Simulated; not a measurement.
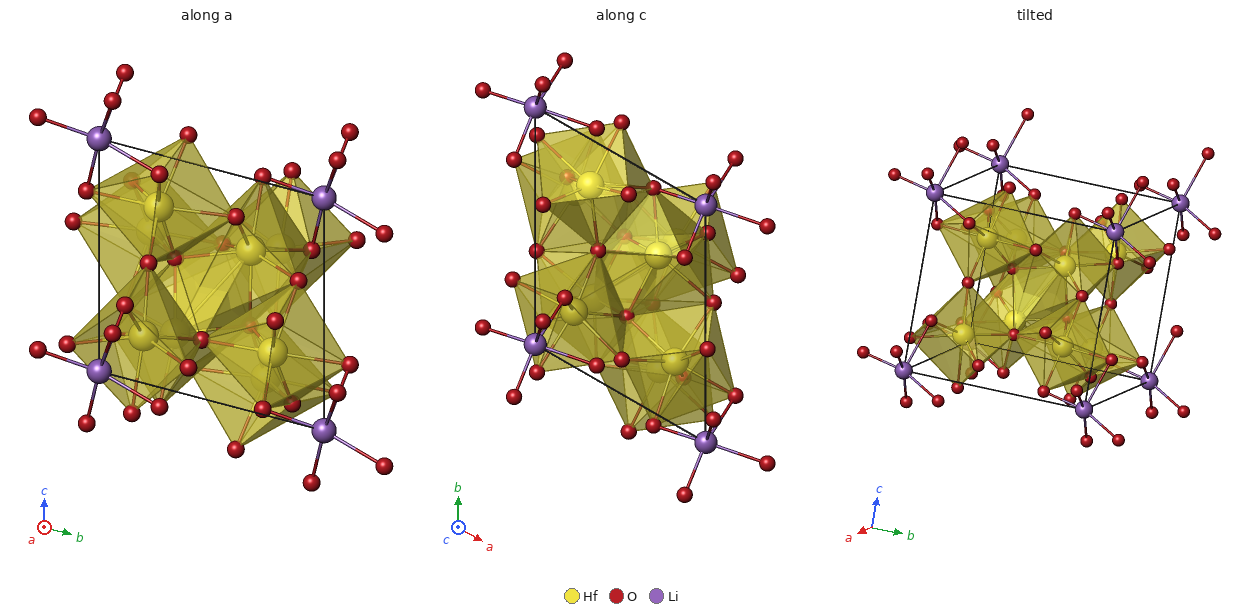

A polyhedral rendering, viewed along the a axis, along the c axis and slightly off an axis. The box is the simulation cell; atoms on or close to its faces, edges and corners are drawn wherever they repeat. A few atoms beyond the faces are included. Cell: a = 6.783 Å, b = 7.335 Å, c = 7.335 Å, α = 90.57°, β = 116.24°, γ = 116.24°.

- The formula is LiHf8O16.
- Its symmetry is the lowest possible, P1.
- It has 25 atoms to the cell (1 Li, 8 Hf, 16 O).

The model was built from a structure listed in the Materials Project, repeated into a supercell with a point defect put in. The atoms were relaxed in a fixed cell with DFT PBE, scalar-relativistic, plane waves, PAW.

Timing: the PBE relaxation behind this (25 atoms in its input) took 2.7 min of wall time on 8 threads of Arm Neoverse V2, with a peak memory of 2.1 GiB. The host was shared, and the program was a development build.
